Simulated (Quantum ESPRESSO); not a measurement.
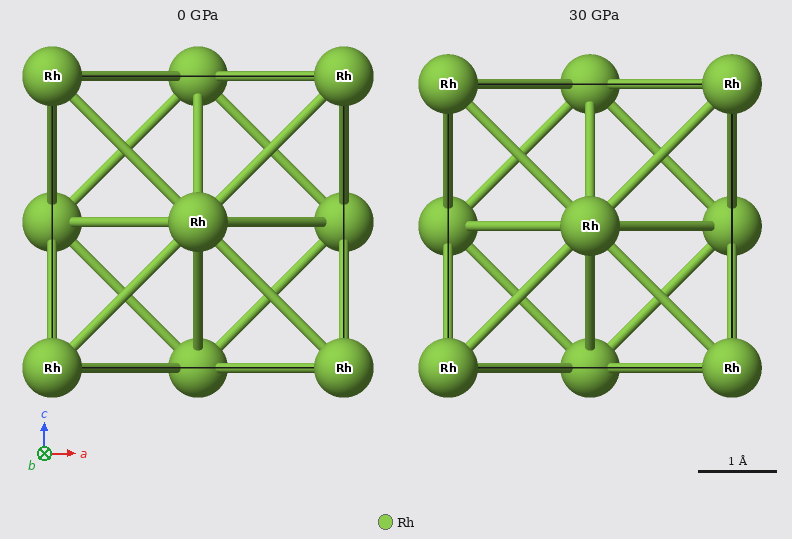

Crystalline Rh (set up in Fm-3m), relaxed (cell and atoms) at several target pressures. The picture shows the first and the last member. The picture is a ball-and-stick view of the conventional cell (4 times the calculation's cell), seen along the b axis. Lengths and directions refer to the drawn axes.

Computed with Quantum ESPRESSO 7.5: PBEsol, GBRV 1.5 PBEsol. Settings: plane-wave cutoff 707.5 eV; k-point mesh 12 × 12 × 12; occupations fermi-dirac; smearing width 0.05 eV; no spin polarisation.

```
pressure (GPa)  volume (Å³/atom)  a (Å)
             0            13.525  3.782
             2            13.437  3.774
             5            13.310  3.762
            10                 ?      ?
            20            12.765  3.710
            30            12.463  3.680
```

One row is withheld. What does the calculation give there?

Murnaghan's form V = V₀(1 + B′P/B₀)^(−1/B′), with V₀ = 13.525 Å³ from the row at zero pressure, fits the other rows with B₀ = 301 GPa and B′ = 4.70 (largest miss 0.000 Å³). At 10 GPa it gives 13.525 × (1 + 4.70 × 10/301)^(−1/4.70) = 13.114 Å³ per atom. The calculation gives 13.112 Å³/atom (a = 3.743 Å). The estimate is 0.002 Å³/atom too high. From the first member to the last: Rh–Rh 2.674 → 2.602 Å.

The whole series:

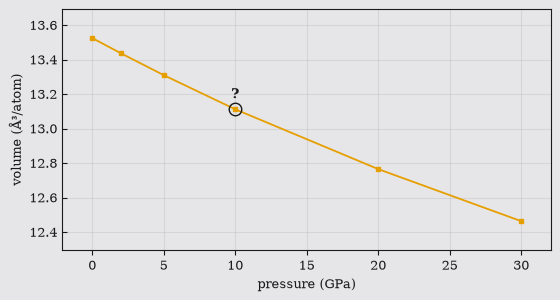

Timing: 6 timed runs behind this (PBEsol cell relaxation) needed 16 to 21 s of wall time each (median 18 s), on 2 MPI ranks of Arm Neoverse V2. Launch command: `OMP_NUM_THREADS=1 mpirun -n 2 pw.x -nk 2 -in pw.in > pw.out`. The hosts were shared with other jobs.
